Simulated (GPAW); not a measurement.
System: MgO$_{2}$, space group Pa-3 (No. 205), 12 atoms in the cell.

```
Mg O
1.0
     4.82861    0.00000    0.00000
     0.00000    4.82861    0.00000
     0.00000    0.00000    4.82861
Mg O
4 8
Direct
  0.00000 0.00000 0.00000
  0.50000 0.00000 0.50000
  0.50000 0.50000 0.00000
  0.00000 0.50000 0.50000
  0.58942 0.91058 0.08942
  0.91058 0.08942 0.58942
  0.08942 0.58942 0.91058
  0.41058 0.41058 0.41058
  0.58942 0.58942 0.58942
  0.91058 0.41058 0.08942
  0.08942 0.91058 0.41058
  0.41058 0.08942 0.91058
```

Level of theory: BLYP, PAW data sets generated in the run's folder for this functional, no spin polarisation, no spin-orbit coupling, 6×6×6 k mesh, 800 eV cutoff; code GPAW 26.7.0.

What will the band structure look like? The path is Γ–X–M–Γ–R–X|M–R.

An insulator. The gap along this path is 4.09 eV and indirect, from the valence-band top at Γ to the conduction-band bottom between Γ and R; the smallest direct gap is 4.21 eV, between Γ and X. At X the lowest conduction band lies only 0.07 eV higher. Two bands meet at the valence-band top at Γ: it is doubly degenerate (spin aside). The top valence band spans 0.5 eV and the lowest conduction band 0.6 eV. The direct gaps are 4.68 eV at Γ, 4.83 eV at M and 5.17 eV at R.

LDA, GGA and most meta-GGA functionals understate gaps. The cell is at 9 GPa in this functional. The cell is a database's computed one.

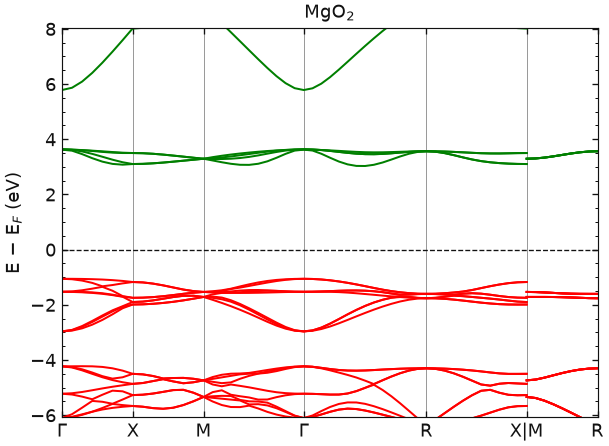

Band structure. Energies are counted from the Fermi level.

Run time: the BLYP band structure behind this (12 atoms in its input) needed 10 min on one thread of Arm Neoverse V1. The host was shared with other jobs, which can slow a run.
